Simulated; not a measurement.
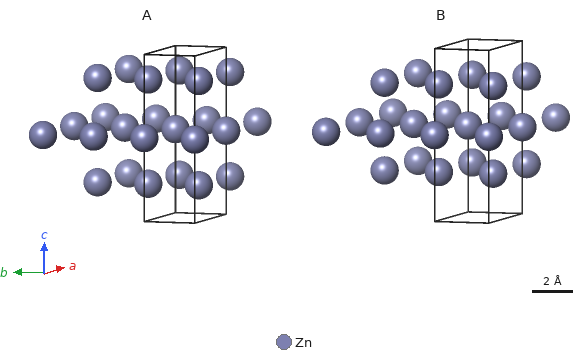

Two geometries of a crystal of Zn (set up in P-6m2) (coarse preliminary run), drawn at one scale. One is the start of a relaxation, the other its converged end. The picture is a spheres-only view of the cell of the calculation, repeated 2 × 3 × 1 with one cell outlined, seen from a free direction.

The calculation used an electronic-structure code, DFT PBE, scalar-relativistic, plane waves, PAW. Settings: plane-wave cutoff 420 eV; k-point mesh 6 × 6 × 2; occupations gaussian; smearing width 0.1 eV; no spin polarisation; cell and atoms relaxed; force threshold 0.0325 eV/Å; at most 70 steps.

Question: Which geometry has the lower energy?

Answer: Structure A is the relaxed one. Case: 2 of 2 Li taken out, relaxed. The largest moves relative to the cell, 0.50 Å, are those of Zn atoms. The drawn cell changes as follows: a = b 2.766 → 2.580 Å (−6.7 %), c 8.948 → 8.655 Å (−3.3 %); the volume changes by −15.8 %. Some distances before and after: Zn–Zn 2.776 → 3.084 Å, Zn–Zn 2.766 → 2.580 Å. The space group stays P-6m2 (No. 187). Over 6 accepted moves (8 points after the start) the energy falls by 150 meV per atom. Largest force component: 0.27 eV/Å at the start, 0.0048 eV/Å at the end. Pressure: −2.86 GPa at the start and 0.03 GPa at the end. The SCF was repeated twice at an unchanged geometry on a basis and grid sized afresh for the cell, which shifted the energy by 1.3 meV per atom at most.

Limits of the set-up: the k-point mesh may be coarse for a cell with partly filled bands.

The PBE cell relaxation behind this (3 atoms in its input) took 9.9 s of wall time on 2 threads of Arm Neoverse V1, with a peak memory of 0.3 GiB. Launch command: `dft run input.yaml --threads 2 --pin off --max-ram 5120MiB --backend cpu --events-out ev --progress --plain --runs-dir out`. The host was shared with other jobs. The program was a development build.
